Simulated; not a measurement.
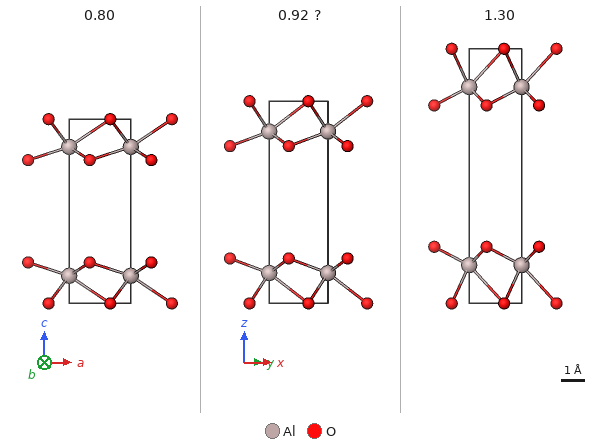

A scan of solid Al2O3 (P-6m2): the ratio of the cell's length along z to its lengths across, counted as 1 for the reference, is changed at fixed volume (a c/a path), with the atoms kept at their fractional coordinates. x, y and z are the Cartesian axes of the input. Style: ball-and-stick. Shown: the cell of the calculation, repeated 1 × 1 × 1 with one cell outlined, along the b axis.

These are results of an electronic-structure code, DFT r2SCAN, scalar-relativistic, plane waves, PAW, not measurements. Settings: plane-wave cutoff 500 eV; k-point mesh 12 × 12 × 4; occupations gaussian; smearing width 0.05 eV; no spin polarisation. Energies (free energies at the smearing named) are counted from the cell as listed in its source, which wasn't relaxed.

```
axial ratio over its reference value  ΔE (meV/atom)
                                0.80            349
                                0.85            195
                                0.92              ?
                                0.96             17
                                1.00              0
                                1.05             11
                                1.10             56
                                1.20            230
                                1.30            501
```

**Estimate the missing energy from the other rows, and compare with the calculation.**

A straight line between the two neighbours gives 82 meV/atom. A cubic through the four nearest rows (0.80, 0.85, 0.96, 1.00) gives, with Lagrange weights, (−0.1400)(349) + (0.4655)(195) + (0.9545)(17) + (−0.2800)(0) = 58 meV/atom. The calculation gives 58 meV/atom, so the cubic is right to the digits shown and the straight line 24 meV/atom too high, as the curve bends upwards here.

The whole profile:

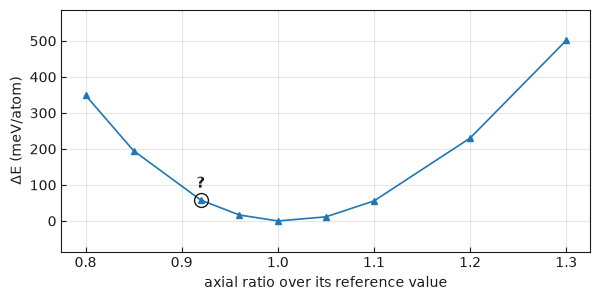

Limits of the set-up: without a dispersion correction the spacing of layers or molecules that only dispersion holds together is unreliable.

Cost: 9 of the runs behind this (r2SCAN single point; inputs of 5 atoms) needed 13 to 21 s of wall time each (median 16 s), on one thread of virtual AMD Turin (Zen 5). Launch command: `dft run input.yaml --threads 1 --pin off --max-ram 2560MiB --backend cpu --events-out ev --progress --plain --runs-dir out`. The hosts were shared with other jobs. The program was a development build.
